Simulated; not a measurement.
Input structure:

```yaml
crystal:
  lattice:
    - [3.25153, 0.00000, 0.00000]
    - [0.00000, 5.49623, 0.00000]
    - [0.00000, 0.00000, 14.79897]
  atoms:
    - { symbol: W, position: [0.00000, 0.33243, 0.25000] }
    - { symbol: W, position: [0.00000, 0.66757, 0.75000] }
    - { symbol: S, position: [0.00000, 0.33277, 0.64442] }
    - { symbol: S, position: [0.00000, 0.66723, 0.14442] }
    - { symbol: S, position: [0.00000, 0.33277, 0.85558] }
    - { symbol: S, position: [0.00000, 0.66723, 0.35558] }
    - { symbol: W, position: [0.50000, 0.83243, 0.25000] }
    - { symbol: W, position: [0.50000, 0.16757, 0.75000] }
    - { symbol: S, position: [0.50000, 0.83277, 0.64442] }
    - { symbol: S, position: [0.50000, 0.16723, 0.14442] }
    - { symbol: S, position: [0.50000, 0.83277, 0.85558] }
    - { symbol: S, position: [0.50000, 0.16723, 0.35558] }
```

Characterise the structure given above.

The formula is WS₂. The lattice is base-centred orthorhombic and the space group Cmcm (No. 63). Atoms per cell: 12 (4 W, 8 S). Around each W lie six S in a trigonal prismatic arrangement at 2.41 to 2.43 Å. The coordination shell of S holds three W in a trigonal pyramidal arrangement at 2.41 to 2.43 Å. Some metal-metal contacts may not be counted. The contacts within bonding distance build WS2 layers parallel to (001).

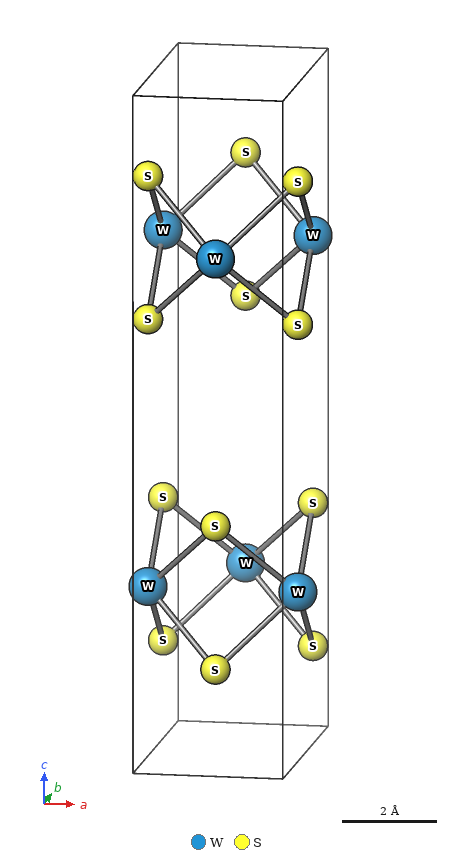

Shown here is a ball-and-stick view of the crystal, taken slightly off an axis. The frame is the conventional unit cell; atoms at its boundary are shown with their periodic copies.

The initial geometry was a structure listed in the Materials Project. Later steps of the study changed the cell or its atoms. A calculation with the program used it as input.

Timing: the run behind this (6 atoms in its input, 3 SCF iterations) needed 2 min on one thread of AMD EPYC (Zen 3), with a peak memory of 0.69 GiB. Command: `dft run input.yaml --threads 1 --pin off --max-ram 2560MiB --backend cpu --events-out ev --progress --plain --runs-dir out`. The host was shared with other jobs. The program was a development build.
